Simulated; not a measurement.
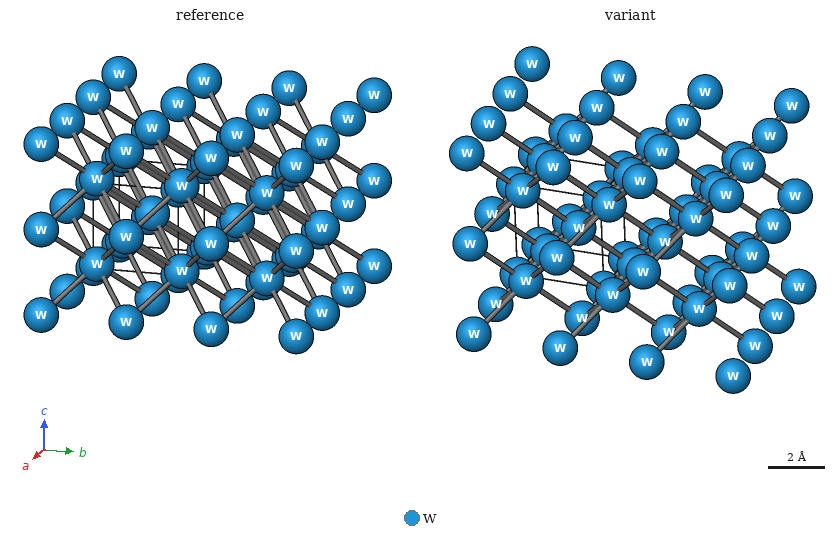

Left: a symmetric starting cell of W. Right: the same structure after one change, at the same scale. A ball-and-stick model of the conventional cell (2 times the calculation's cell), repeated 3 × 3 × 2 with one cell outlined, seen slightly off an axis. Lengths and directions refer to the drawn axes.

These are results of DFT PBE, scalar-relativistic, plane waves, PAW, not measurements. Settings: plane-wave cutoff 420 eV; k-point mesh 18 × 18 × 18; occupations gaussian; smearing width 0.1 eV; no spin polarisation.

### Which change leads from the left to the right?

The cell is strained by +15.6 % along [1 1 −1] and −2.4 % across it (volume +10.1 %), the atoms keeping their fractional coordinates. No relaxation follows. The starting cell wasn't computed here and needn't be at equilibrium, so the pressure needn't be due to the change alone.

### And its effect?

Among the bonded contacts that change: W–W 2.767 → 2.759 to 3.198 Å. The space group (tolerance 0.01 Å) goes from Im-3m (No. 229) to R-3m (No. 166). The pressure is −20.8 GPa (not all of it need come from the change, since the unchanged cell can be under pressure at this level too). The principal stresses (compression positive) are −37.1 GPa along [1 1 −1] and −12.7 GPa across it. All forces vanish by symmetry.

Run time: the PBE single point behind this took 7.1 s of wall time on one thread (processor not recorded). The program was a development build.
